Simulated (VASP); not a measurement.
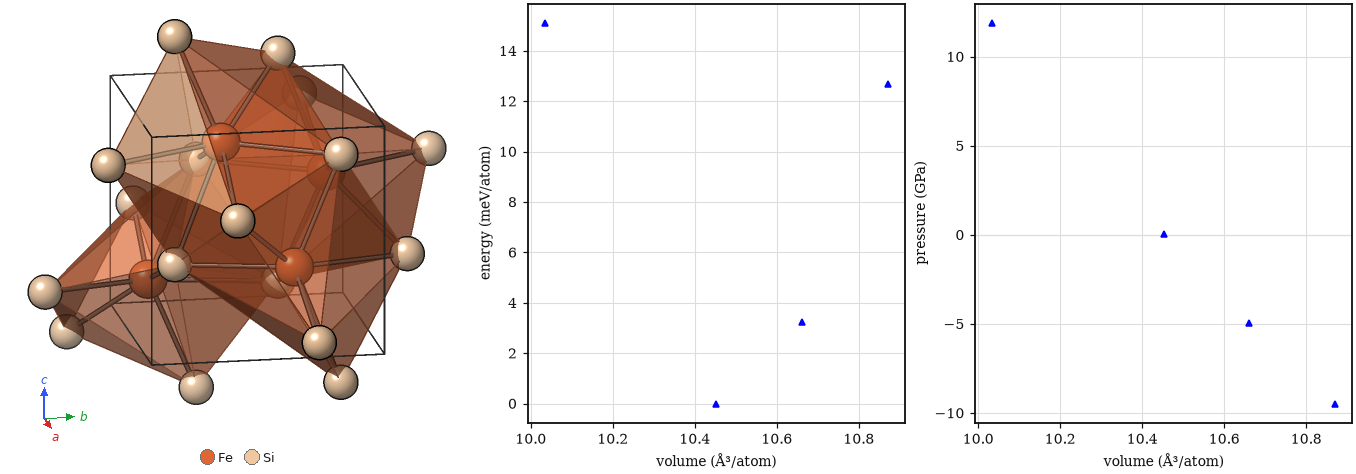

The plot gives the computed energy and pressure against volume for FeSi, space group P2_13 (No. 198). The conventional cell is drawn beside the plot.

Starting cell:
```xyz
8
Lattice="4.3729 0.0000 0.0000 0.0000 4.3729 0.0000 0.0000 0.0000 4.3729" Properties=species:S:1:pos:R:3 pbc="T T T"
Fe    3.7722    2.7872    1.5857
Fe    2.7872    1.5857    3.7722
Fe    1.5857    3.7722    2.7872
Fe    0.6007    0.6007    0.6007
Si    0.6948    1.4916    2.8812
Si    1.4916    2.8812    0.6948
Si    2.8812    0.6948    1.4916
Si    3.6781    3.6781    3.6781
```

Computed with VASP 6.6.1: plane-wave DFT, collinear spins; energies at scaled volumes of the given cell, shape and fractions fixed, counted from the fit's minimum, third-order Birch-Murnaghan fit. Level: LDA, collinear spin.

```csv
setting,value
k mesh,6×6×6
occupations,Fermi–Dirac
smearing width,0.05 eV
potentials,"VASP PAW LDA potentials, recommended"
wave cutoff,520 eV
```

The point at volume 10.24 Å³/atom is left out of the plot. What does the calculation give there?

```
volume (Å³/atom)  energy (meV/atom)  pressure (GPa)
           10.24               3.69            5.66
```

Caveats: shape and atomic fractions are frozen while scaling, which makes layered, chain and framework solids too stiff.

Cost: 6 timed runs behind this (LDA equation of state; inputs of 8 atoms) needed 18 s to 2.1 min of wall time each (median 27 s), on 4 MPI ranks of Intel Xeon 6975P-C (Granite Rapids). Launch command: `mpirun -np 4 vasp_std > vasp.out`. The hosts were shared with other jobs, which can slow a run.
